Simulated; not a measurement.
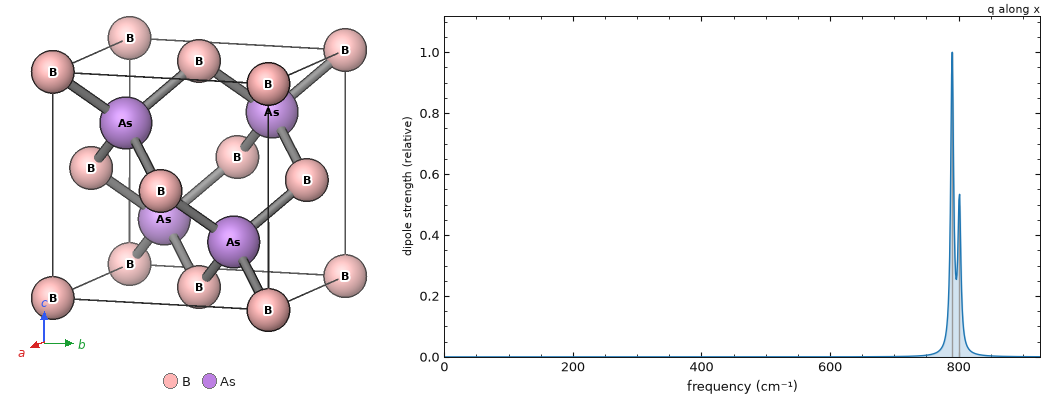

Figure. Polar optical modes, transverse and longitudinal, approaching the zone centre along x for BAs, space group F-43m (No. 216). Lines are broadened by Lorentzians of 5.3 cm⁻¹ full width; the spectrum is scaled to its strongest line. The conventional cell is drawn beside the plot.

The transverse (TO, twofold) lines lie at 789.9 and the longitudinal (LO) ones at 801.2 cm⁻¹, the same along x, y and z by the cubic symmetry.

How it was computed, with an electronic-structure code: optical phonons of an insulator on the approach to the zone centre along x, y and z with the field of polar modes, imaginary frequencies are negative; plane waves with PAW datasets. Level: PBEsol, no spin polarisation.

wave cutoff 420 eV; k mesh 10×10×10; occupations fixed; pressure 25 GPa.

Structure:
```
B As
1.0
     0.00000    2.27867    2.27867
     2.27867    0.00000    2.27867
     2.27867    2.27867    0.00000
B As
1 1
Cartesian
  0.0000 0.0000 0.0000
  3.4180 3.4180 3.4180
```

Keep in mind: a crossing between the sampled k points may be missed; response not fully shown to be converged on the k mesh; gap may have closed between mesh points.

Input file:
```
crystal:
  lattice:
    - [0.0, 2.2786731935, 2.2786731935]
    - [2.2786731935, 0.0, 2.2786731935]
    - [2.2786731935, 2.2786731935, 0.0]
  atoms:
    - { symbol: B, position: [0.0, 0.0, 0.0] }
    - { symbol: As, position: [0.75, 0.75, 0.75] }
basis:
  ecutwfc: 420
kpoints:
  mp_grid: { grid: [10, 10, 10] }
hamiltonian:
  xc: pbesol
scf:
  occupations: { method: fixed }
output:
  eigenvalues: true
phonons:
  method: dfpt
  dielectric: true
  rigid_motions: translations
  eigenvectors: true
```

Launched with:
```bash
dft run input.yaml --threads 1 --pin off --max-ram 3072MiB --backend cpu --events-out ev --progress --plain --runs-dir out
```

The PBEsol phonon run behind this took 55 s (wall time) on one thread of AMD EPYC 7R43 (Zen 3), with a peak memory of 0.56 GiB. The host was shared with other jobs. The program was a development build.
